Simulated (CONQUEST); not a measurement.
**Single-point calculation, with input and output: TiPbO$_{3}$**

- system: TiPbO$_{3}$ (5 atoms in the cell)
- method: Kohn-Sham DFT of a periodic cell, PBE, PseudoDojo NC PBE, no spin polarisation (CONQUEST 1.3)

The structure derives from a Materials Project entry. It belongs to a series of runs on one base structure; here: atoms moved at random by about 0.05 A.

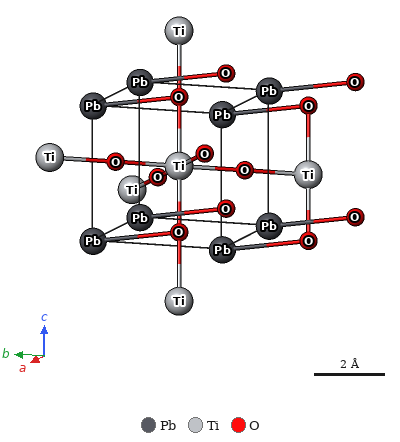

Figure 1. The structure as given in the input (ball-and-stick view of the cell of the calculation, seen at an oblique angle; bonded neighbours outside the cell are drawn too).

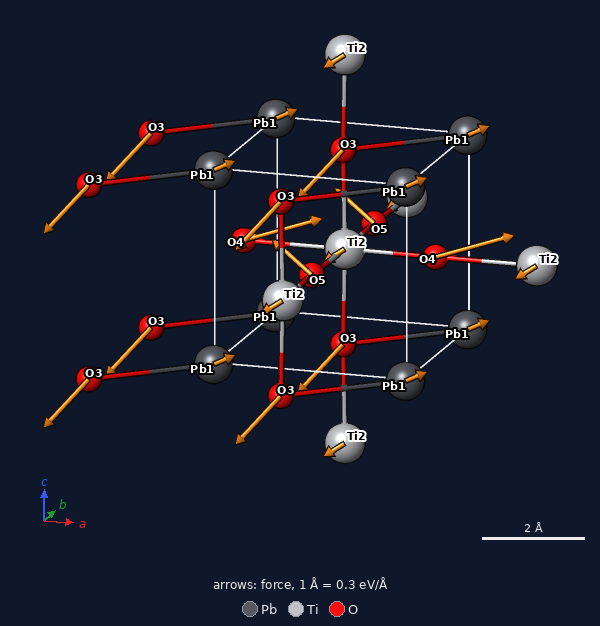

Figure 2. Forces on the atoms as orange arrows (ball-and-stick view of the cell of the calculation, seen slightly off an axis; bonded neighbours outside the cell are drawn too; atoms are numbered from 1 in the order of the input). The largest act on O4 (0.51 eV/Å); O3 (0.41 eV/Å); O5 (0.33 eV/Å); Ti2 (0.16 eV/Å), among others. The geometry is not a stationary point of this energy.

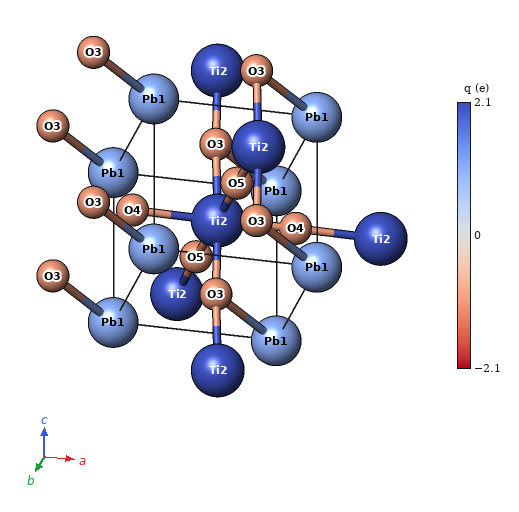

Figure 3. Mulliken charges, as the colour of each atom (ball-and-stick view of the cell of the calculation, seen at an oblique angle; bonded neighbours outside the cell are drawn too; atoms are numbered from 1 in the order of the input). By element: Pb +1.03, Ti +2.01 and O −1.02 to −1.00 e.

The input and output of the run follow.

**Input file**
```
IO.Title TiPbO3
IO.Coordinates coords.dat
IO.FractionalAtomicCoords T
IO.Iprint 2
IO.Iprint_init 1
General.NumberOfSpecies 3
General.PseudopotentialType hamann
AtomMove.TypeOfRun static
AtomMove.FullStress T
Grid.GridCutoff 150
DM.SolutionMethod diagon
Diag.MPMesh T
Diag.GammaCentred T
Diag.MPMeshX 7
Diag.MPMeshY 7
Diag.MPMeshZ 7
Diag.kT 0.00183747
minE.SCTolerance 1e-6
Basis.MultisiteSF T
Multisite.LFD T
Multisite.Smear T
SC.MaxIters 100
IO.AtomChargeOutput T
%block ChemicalSpeciesLabel
1 207.200 Pb
2 47.880 Ti
3 16.000 O
%endblock
%block Pb
Atom.NumberOfSupports 9
Atom.MultisiteRange 10
Atom.LFDRange 10
%endblock
%block Ti
Atom.NumberOfSupports 10
Atom.MultisiteRange 10
Atom.LFDRange 10
%endblock
%block O
Atom.NumberOfSupports 4
Atom.MultisiteRange 10
Atom.LFDRange 10
%endblock
```

Launch command:
```bash
OMP_NUM_THREADS=1 Conquest
```

**Output**
```
Simulation cell dimensions:     7.5004 a0 x     7.5004 a0 x     7.5004 a0

      Atomic coordinates (a0)
         Atom         X         Y         Z  Species
            1    7.4648    7.4511    7.4443        1
            2    3.8602    3.7791    3.7206        2
            3    3.7799    3.7947    0.0317        3
            4    7.4239    3.7145    3.7308        3
            5    3.7909    7.4872    3.7172        3

WARNING: matrix size is a prime number      31

WARNING: prime: set block_size_c = block_size_r = 1

         Monkhorst-Pack mesh:   7 x   7 x   7 gamma-centred
        This calculation includes non-local pseudopotentials,
         with a maximum core radius of      8.22691935

    Job title: TiPbO3
    Job to be run: static calculation

    Ground state search:
      Support functions represented with PAO basis
      Multi-site SFs used with local filter diagonalisation
      Non-spin-polarised electrons
      Solving for the K matrix using diagonalisation
      Using Fermi-Dirac smearing

    Integration grid size:     48 x   48 x   48

    Integration grid spacing:  0.156 a0 x 0.156 a0 x 0.156 a0

    Number of species:  3
    --------------------------------------------------------
    |   #  mass (au)  Charge (e)  SF Rad (a0)  NSF  Label  |
    --------------------------------------------------------
    |   1    207.200      14.000       17.541    9  Pb     |
    |   2     47.880      12.000       18.227   10  Ti     |
    |   3     16.000       6.000       14.914    4  O      |
    --------------------------------------------------------

          PAOs are contracted to multi-site support functions
          SCF tolerance:                 0.00000100
          SCF iterations:               100

    The functional used will be GGA PBE96

           radial cut-off to be used is taken to be max PAO cut-off radius for this species:    7.541172

           greatest ang. mom. for making density from PAOs:  2

           radial cut-off to be used is taken to be max PAO cut-off radius for this species:    8.226919

           greatest ang. mom. for making density from PAOs:  2

           radial cut-off to be used is taken to be max PAO cut-off radius for this species:    4.914330

           greatest ang. mom. for making density from PAOs:  2
    Minimum blocs/proc is     1728. Maximum blocs/proc is     1728
    set_atom_dens: In set_atomic_density, electrons :      44.000000000000
 matrix_size & matrix_size_padH =           31          31
    Init_SFcoeff: Time for making initial multi-site SF coeffficients:        3030.00538400 ms

    Screened ion int: energy:    -138.381076454321 Ha

    new_SC_potl: Starting.  Tolerance:  0.10000E-05

    PulayMixSC: Starting Pulay mixing, A_up =  0.500 A_dn =  0.500
    PulayMixSC: Spin non-polarised calculation.
    Init_SFcoeff: Time for making initial multi-site SF coeffficients:        2612.35927600 ms
          Harris-Foulkes Energy            :      -179.715923836426327 Ha
          (TS=0 as O(N) or entropic contribution is negligible)
          DFT Total Energy                 :      -178.968834102483100 Ha
          Total number of electrons        :        44.000000000000441
    PulayMixSC: Pulay iteration     1 residual:              0.89568E-02
    Init_SFcoeff: Time for making initial multi-site SF coeffficients:        2775.84117200 ms
          Harris-Foulkes Energy            :      -179.765473666970507 Ha
          GroundState Energy (E-(1/2)TS)   :      -179.766260464221915 Ha
          Free Energy (E-TS)               :      -179.767047261473323 Ha
          DFT Total Energy                 :      -176.777779024671815 Ha
          Total number of electrons        :        44.000009571113367
    PulayMixSC: Pulay iteration     2 residual:              0.17220E-01
    Init_SFcoeff: Time for making initial multi-site SF coeffficients:        2436.13159300 ms
          Harris-Foulkes Energy            :      -179.538847172240366 Ha
          (TS=0 as O(N) or entropic contribution is negligible)
          DFT Total Energy                 :      -179.378874594411940 Ha
          Total number of electrons        :        44.000011064367300
    PulayMixSC: Pulay iteration     3 residual:              0.37308E-02
    Init_SFcoeff: Time for making initial multi-site SF coeffficients:        2156.86426900 ms
          Harris-Foulkes Energy            :      -179.504040303034827 Ha
          (TS=0 as O(N) or entropic contribution is negligible)
          DFT Total Energy                 :      -179.451271756531696 Ha
          Total number of electrons        :        44.000013385161857
    PulayMixSC: Pulay iteration     4 residual:              0.22093E-02
    Init_SFcoeff: Time for making initial multi-site SF coeffficients:        2690.34996000 ms
          Harris-Foulkes Energy            :      -179.489617533280835 Ha
          (TS=0 as O(N) or entropic contribution is negligible)
          DFT Total Energy                 :      -179.487905830619923 Ha
          Total number of electrons        :        44.000016800462063
    PulayMixSC: Pulay iteration     5 residual:              0.56794E-03
    Init_SFcoeff: Time for making initial multi-site SF coeffficients:        1999.14362400 ms
          Harris-Foulkes Energy            :      -179.489343138029056 Ha
          (TS=0 as O(N) or entropic contribution is negligible)
          DFT Total Energy                 :      -179.489076102343944 Ha
          Total number of electrons        :        44.000017926010862
    PulayMixSC: Pulay iteration     6 residual:              0.17474E-03
    Init_SFcoeff: Time for making initial multi-site SF coeffficients:        2406.39431000 ms
          Harris-Foulkes Energy            :      -179.489314405282016 Ha
          (TS=0 as O(N) or entropic contribution is negligible)
          DFT Total Energy                 :      -179.489174407719247 Ha
          Total number of electrons        :        44.000017856323630
    PulayMixSC: Pulay iteration     7 residual:              0.11146E-03
    Init_SFcoeff: Time for making initial multi-site SF coeffficients:        2714.43966400 ms
          Harris-Foulkes Energy            :      -179.489281115638533 Ha
          (TS=0 as O(N) or entropic contribution is negligible)
          DFT Total Energy                 :      -179.489237452289615 Ha
          Total number of electrons        :        44.000018057919412
    PulayMixSC: Pulay iteration     8 residual:              0.61553E-04
    Init_SFcoeff: Time for making initial multi-site SF coeffficients:        2173.81327500 ms
          Harris-Foulkes Energy            :      -179.489276135975274 Ha
          (TS=0 as O(N) or entropic contribution is negligible)
          DFT Total Energy                 :      -179.489273791768966 Ha
          Total number of electrons        :        44.000018076348923
    PulayMixSC: Pulay iteration     9 residual:              0.14005E-04
    Init_SFcoeff: Time for making initial multi-site SF coeffficients:        1956.87867800 ms
          Harris-Foulkes Energy            :      -179.489274826567851 Ha
          (TS=0 as O(N) or entropic contribution is negligible)
          DFT Total Energy                 :      -179.489274822729868 Ha
          Total number of electrons        :        44.000018093915102
    PulayMixSC: Pulay iteration    10 residual:              0.10537E-05
    Init_SFcoeff: Time for making initial multi-site SF coeffficients:        1832.91153800 ms
          Harris-Foulkes Energy            :      -179.489274876354841 Ha
          (TS=0 as O(N) or entropic contribution is negligible)
          DFT Total Energy                 :      -179.489274868283417 Ha
          Total number of electrons        :        44.000018096486912
    PulayMixSC: Pulay iteration    11 residual:              0.97667E-06
    PulayMixSC: Reached SCF tolerance of  0.97667E-06 after     11 iterations
      | Number of electrons      =        44.000018
      |* band energy as 2Tr[K.H] =       -34.489157562301564 Ha
      |  screened ion-ion energy =      -138.381076454321402 Ha
      |  Ha correction           =        -0.471968012957574 Ha
      |  XC correction           =        -6.147071942995576 Ha
      |* Harris-Foulkes energy   =      -179.489274876354841 Ha
      |* DFT total energy        =      -179.489274868283417 Ha
      |  estimated accuracy      =        -0.000000008071424 Ha

    force: Forces on atoms (Ha/a0)
    force:  Atom   X              Y              Z
    force:     1   0.0023492024   0.0015360825   0.0009999039
    force:     2  -0.0023664795  -0.0013138027  -0.0015598426
    force:     3  -0.0049429269  -0.0021917935  -0.0058430037
    force:     4   0.0092975987   0.0012789154   0.0031125794
    force:     5  -0.0052473621   0.0010732603   0.0036201521

    force: Maximum force :        0.00929760(Ha/a0) on atom         4 in x direction
    force: Force Residual:        0.00665697 Ha/a0
    force: Total stress:         -2.75823801    -0.10245813    -0.01168603 GPa
                            -0.10063375    -1.23157504     0.09856933
                            -0.01109997     0.09864582    -1.24147051
    force: Average pressure:      1.74376119 GPa

    force: Finished force
    get_E_and_F: Change in energy during last step of electronic optimisation: -0.49787E-07

    BIBLIOGRAPHY: Please consider citing the following references in the conquest.bib file

    CONQUEST:         Bowler2002pt, Miyazaki2004, Nakata2020
    Basis:            Bowler2019, Nakata2014, Nakata2015
    DM:               Bowler:2006xr
    Pseudopotentials: Hamann2013, Bowler2019
    XC functional:    Perdew1996

    Warnings written to file Conquest_warnings; please check
```

**Results in brief**

```tsv
quantity	value
outcome	converged
space group (tolerance 0.01 Å)	P1 (1)
electrons treated	44
free energy	−4884.1520 eV
Fermi energy	−6.254 eV
gap on the k-point mesh	1.81 eV
pressure	1.74 GPa
largest force (length of the vector)	0.508 eV/Å
hardware	1 thread of Intel Xeon @ 2.90GHz (Ice Lake), 16 GiB of memory available, shared host
wall time	8.6 min
peak memory	1.2 GiB
```

Further notes kept with the run: readDiagInfo: matrix size is a prime number 31; readDiagInfo: prime: set block_size_c = block_size_r = 1. Spin–orbit coupling is left out, which matters for Pb.
